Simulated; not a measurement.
## Run report: NbN, single-point calculation

NbN (2 atoms in the cell), computed with DFT, PBE, plane waves, PAW, Ueff = 3 eV on Nb d, no spin polarisation.

The structure derives from an entry of the Crystallography Open Database. Figures and captions count atoms from 1; the log counts them from 0 in places.

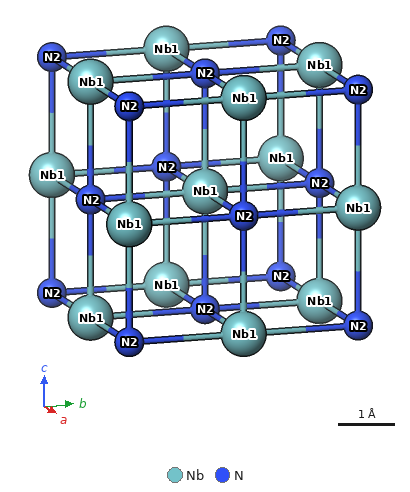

*The structure (ball-and-stick view of the cell 4 times as large as that of the calculation, set on its symmetry axes, seen slightly off an axis; atoms are numbered from 1 in the order of the input).*

Near neighbours in the crystal (not all of them lie inside the picture): Nb has 6 N at 2.20 Å; N has 6 Nb at 2.20 Å.

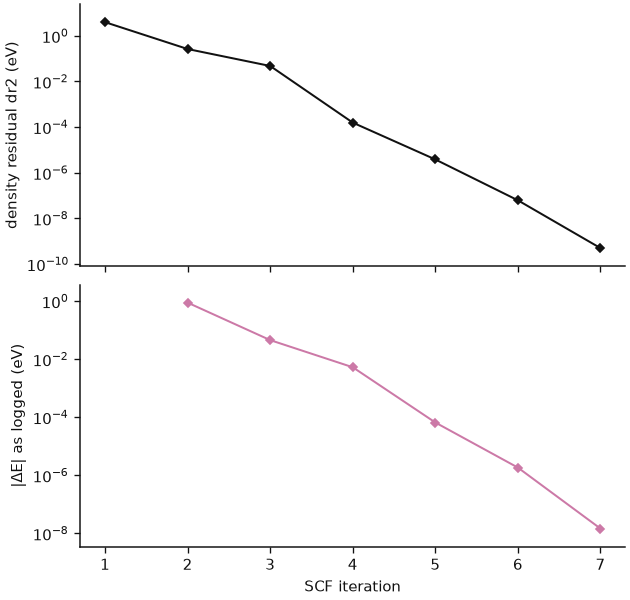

*Convergence of the self-consistent field: density residual dr2 and size of the energy change against the SCF iteration.*

The residual falls at every step.

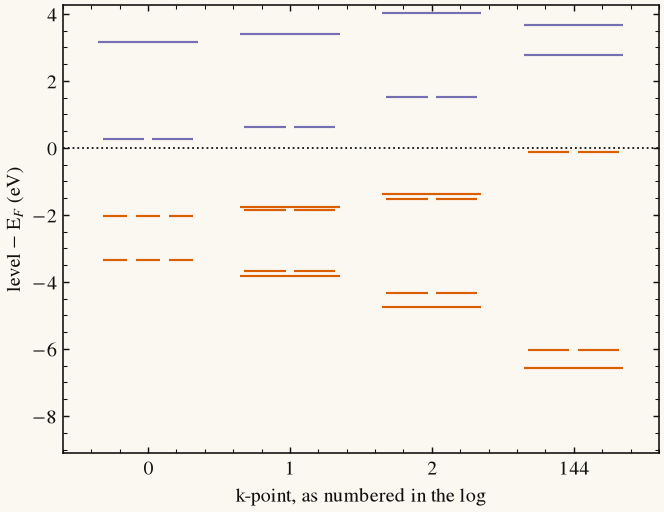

*Kohn–Sham levels near the Fermi level (dotted) at the few k-points that the log prints; levels within 0.02 eV of each other stand side by side.*

The system is metallic on the full mesh.

The input and output of the run follow.

### Input
```yaml
crystal:
  lattice:
    - [0.0, 2.1955313925, 2.1955313925]
    - [2.1955313925, 0.0, 2.1955313925]
    - [2.1955313925, 2.1955313925, 0.0]
  atoms:
    - { symbol: Nb, position: [0.5, 0.5, 0.5] }
    - { symbol: "N", position: [0.0, 0.0, 0.0] }
basis:
  ecutwfc: 420
kpoints:
  mp_grid: { grid: [16, 16, 16] }
hamiltonian:
  xc: pbe
  hubbard: { sites: [{ species: Nb, l: d, u_eff: 3.0 }], double_counting: fll }
scf:
  occupations: { method: fermi_dirac, width: 0.15 }
  mixing: { preconditioner: local_kerker }
output:
  forces: true
  eigenvalues: true
  stress: true
```

Run as:
```bash
dft run input.yaml --threads 1 --pin off --max-ram 3072MiB --backend cpu --events-out ev --progress --plain --runs-dir out
```

### What the program printed
```
Nb: projections on atomic orbitals take those of the free atom [Ar 3d10] 4s2 4p6 4d4 5s1, of charge +0.00 (hamiltonian.pseudopotentials.projection_atoms); the dataset's partial waves leave at most 4.9e-6 of an orbital's norm unspanned inside its sphere
N: projections on atomic orbitals take those of the free atom [He] 2s2 2p3, of charge +0.00 (hamiltonian.pseudopotentials.projection_atoms); the dataset's partial waves leave at most 9.3e-9 of an orbital's norm unspanned inside its sphere
Engine: dft, x86_64-unknown-linux-gnu
Pseudopotentials: kind: paw
Pseudopotential: Nb, paw, valence charge 13, recommended cutoff 420 eV (normal), Nb.paw
Pseudopotential: N, paw, valence charge 5, recommended cutoff 420 eV (normal), N.paw
Functional definition: PBE
  parameter kappa = 0.804
  parameter beta = 0.06672455060314922
  exchange = pbe_x(kappa = kappa, mu = beta*pi^2/3)
  correlation = pbe_c(beta = beta)
Crystal: 2 atoms, lattice volume = 21.166 Å³
Basis set: ecut = 420 eV, 411 PW (Γ), exchange–correlation on 48×48×48 points (8 copies of the dense FFT grid, shifted against one another)
Bands: 13, of which v1, the nominal top of the filled ones, is band 9 counted from 1 (8 counted from 0)
Symmetry: 48 space group operations
Space group: Fm-3m (ITA 225), of the structure as read, at distance tolerance 2.8e-5 Å
k-points: 145 of 4096
Non-local potential: Nb, projectors of the file, l = 0: 3, l = 1: 2, l = 2: 2, l = 3: 1
Non-local potential: N, projectors of the file, l = 0: 2, l = 1: 2, l = 2: 1
PAW form: soft (Blöchl's): semilocal exchange-correlation on the pseudo side does not see the compensation charge
PAW one-centre angular grid: Nb, 590 points (default); XC on 64 Gauss nodes
PAW one-centre angular grid: N, 110 points (default); XC on 64 Gauss nodes
Initial density: superposition of atomic densities (chi_scale 0.1, normalization cell, long waves kept (reshape's long-wave potential 0.00 eV rms))
Initial wavefunctions: pseudopotential atomic-orbital guess
Functional: x = pbe(κ = 0.804, μ = 0.2195149727645171), c = pbe(β = 0.06672455060314922)
SCF iter   1: F=—  HF=-4935.650084 eV  |F-HF|=—  |Δ(HF+E_count)|=         —  Δρ=1.18e-1  dr2=3.93e0  ethr=3.10e-3  ⟨swp⟩=5.0  Hψ=20666  notcnv=0  defer=16
automatic band count: the SCF goes on with 17 bands, as 13 were too few: the levels above may hold too much charge
SCF iter   2: F=—  HF=-4934.768596 eV  |F-HF|=—  |Δ(HF+E_count)|=   8.81e-1  Δρ=4.27e-2  dr2=2.62e-1  ethr=3.10e-3  ⟨swp⟩=2.9  Hψ=5337  notcnv=0  defer=108
SCF iter   3: F=—  HF=-4934.723460 eV  |F-HF|=—  |Δ(HF+E_count)|=   4.51e-2  Δρ=2.19e-2  dr2=4.73e-2  ethr=1.45e-3  ⟨swp⟩=2.0  Hψ=3934  notcnv=0  defer=113
SCF iter   4: F=—  HF=-4934.718221 eV  |F-HF|=—  |Δ(HF+E_count)|=   5.24e-3  Δρ=1.44e-3  dr2=1.56e-4  ethr=2.63e-4  ⟨swp⟩=3.0  Hψ=3853  notcnv=0  defer=113
SCF iter   5: F=—  HF=-4934.718287 eV  |F-HF|=—  |Δ(HF+E_count)|=   6.55e-5  Δρ=2.21e-4  dr2=3.80e-6  ethr=8.64e-7  ⟨swp⟩=2.3  Hψ=3229  notcnv=0  defer=113
SCF iter   6: F=—  HF=-4934.718288 eV  |F-HF|=—  |Δ(HF+E_count)|=   1.83e-6  Δρ=2.54e-5  dr2=6.16e-8  ethr=5.56e-10  ⟨swp⟩=7.0  Hψ=11615  notcnv=0
SCF iter   7: F=-4934.718288 eV  HF=-4934.718288 eV  |F-HF|=2.55e-10  |Δ(HF+E_count)|=   1.45e-8  Δρ=2.36e-6  dr2=4.96e-10  ethr=3.42e-10  ⟨swp⟩=2.0  Hψ=7446  notcnv=0
SCF 1 converged in 7 iterations: F = -4934.718288 eV  dr2 = 4.96e-10
  greatest PAW one-centre occupation: 0.998 electrons in one spin orbital (limit 2), on the Nb atom at site 0 (counted from 0), in its partial waves of l = 0
SCF converged after 7 iterations
Free energy (F): -4934.718288 eV
Harris-Foulkes:  -4934.718288 eV  (|F-HF|=2.55e-10)
Internal energy: -4934.648756 eV  (E = F + TS)
E sigma→0 (E₀):  -4934.683522 eV
Entropy (-TS):   -0.069532 eV (-34.766 meV/atom)
Fermi energy:    20.754452 eV
--- Per-component energies (eV) ---
  E_band       = -8.406491
  E_kinetic    = 529.374666
  E_local      = -720.872534  (includes V_loc(G=0)·N_el)
  E_nonlocal   = 163.619231
  E_hartree    = 218.035485
  E_xc         = -237.543976
  E_vxc        = -292.019367  (∫ρ·V_xc dr)
  E_hubbard    = 3.502092  (on-site DFT+U / exact-exchange correction)
  E_vhub       = 1.149103  (the Hubbard potential's part of the band-sum identity)
  E_paw        = -3200.070040  (= ΣΔE_a)
  E_vpaw       = -125.728744  (= ΣTr[D̂ρ^β])
  E_aug_tail   = 0.000099  (compensation charges beyond the density's cutoff)
  E_ewald      = -1690.693782
  E_smearing   = -0.069532  (= −TS)
  E_closure    = 0.000000  (closes the sum)
  Σ components = -4934.718288   (vs F -4934.718288, Δ=0.00e0)
--- Forces (eV/Å), atoms counted from 1 ---
  atom   1  Nb     0.00000000    -0.00000000    -0.00000000
  atom   2  N     -0.00000000     0.00000000    -0.00000000
  max |Σ_I F_I| component: 2.66e-29 eV/Å
--- Stress (GPa, compression-positive) ---
        9.047286      -0.000000       0.000000
       -0.000000       9.047286      -0.000000
        0.000000       0.000000       9.047286
  P = ⅓ Tr σ = 9.0473 GPa (90.473 kbar)
--- Band table (eV; the first three rows and the last of 145) ---
  k-point 0: bands = ["-35.8588", "-11.5130", "-11.5130", "-11.5130", "3.1086", "17.4213", "17.4213", "17.4213", "18.7348", "18.7348", "18.7348", "21.0174", "21.0174", "23.9255", "29.9980", "43.3066", "43.3066"]
  k-point 1: bands = ["-35.8537", "-11.5566", "-11.5166", "-11.5166", "3.1949", "16.9394", "17.0876", "17.0876", "18.8882", "18.8882", "18.9968", "21.3868", "21.3868", "24.1642", "30.2557", "42.3961", "42.8235"]
  k-point 2: bands = ["-35.8389", "-11.6788", "-11.5266", "-11.5266", "3.4426", "15.9974", "16.4123", "16.4123", "19.2255", "19.2255", "19.3862", "22.2803", "22.2803", "24.7857", "30.9600", "40.7573", "41.5309"]
  k-point 144: bands = ["-35.6763", "-12.1204", "-12.1204", "-11.8829", "4.6381", "14.1821", "14.7178", "14.7178", "20.6409", "20.6409", "23.5340", "24.4334", "25.5512", "32.5034", "32.5034", "32.5121", "36.7047"]
Occupation matrices written to [file]
```

### Summary

| quantity | value |
| --- | --- |
| outcome | converged |
| space group (tolerance 0.01 Å) | Fm-3m (225) |
| electrons treated | 18 |
| free energy | −4934.7183 eV |
| Fermi energy | 20.754 eV |
| gap on the k-point mesh | none (metallic) |
| pressure | 9.05 GPa |
| largest force (length of the vector) | under 0.001 eV/Å |
| hardware | 1 thread of AMD EPYC (Zen 5), 64 GiB of memory available, shared host |
| wall time | 2.9 s |
| peak memory | 0.41 GiB |

### Remarks

Settings chosen away from the usual ones: scf.mixing.preconditioner set to local_kerker; hamiltonian.hubbard set to {"sites": [{"species": "Nb", "l": "d", "u_eff": 3.0}], "double_counting": "fll"}. Results for this metal are sensitive to the k-point mesh. The cell is under a pressure of 9.0 GPa at this level, so it is not at its equilibrium volume.
